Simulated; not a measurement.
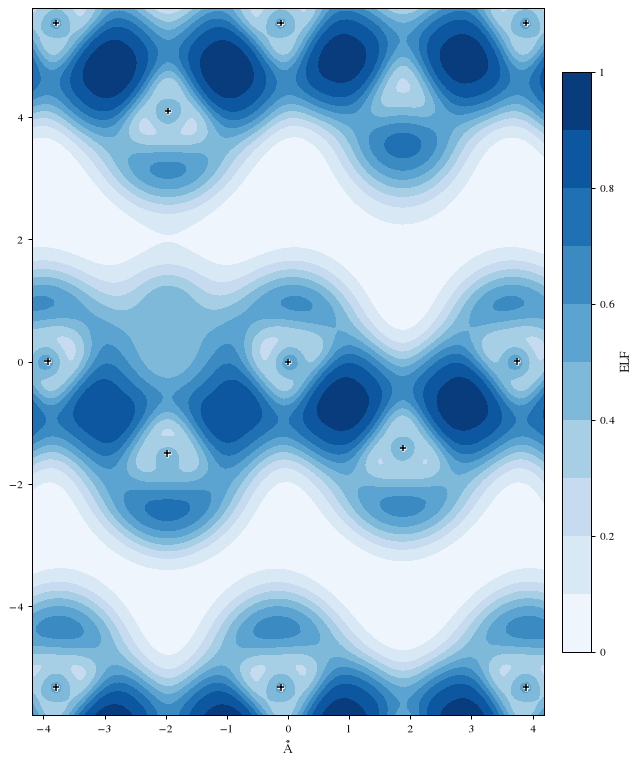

The ELF on a plane through atoms (crosses mark nuclei in the plane).

Computed with an electronic-structure code, DFT PBE-D3(BJ), scalar-relativistic, plane waves, PAW.

Candidates:
A. Si16H8Cl (slab), a = 7.68 Å, b = 7.68 Å, c = 17.87 Å, α = 90.00°, β = 90.00°, γ = 60.00°. PAW files of the earlier set (soft_1); spin-polarised.
B. Mg8NO8 (cell with a defect), a = 5.51 Å, b = 5.51 Å, c = 5.51 Å, α = 60.00°, β = 60.00°, γ = 60.00°. PAW files of the earlier set (soft_1); spin-polarised.
C. Si (cell with a defect), a = 7.68 Å, b = 7.68 Å, c = 7.68 Å, α = 60.00°, β = 60.00°, γ = 60.00°. PAW files of the earlier set (soft_1).

**Which candidate gave the map?**

Candidate C: Si on the (101̄) plane of the calculation cell, which holds Si. Si–Si (2.35 Å): the ELF peaks at about 0.95 between the atoms. Si–Si (2.48 Å): the ELF peaks at about 0.90 between the atoms.

Time and hardware: 3 timed runs behind this (PBE-D3(BJ) relaxation; inputs of 17 to 25 atoms) took 52 s to 9.6 min of wall time each, on 1 to 2 threads of Arm Neoverse V1 or Arm Neoverse V2. The hosts were shared, and the program was a development build.
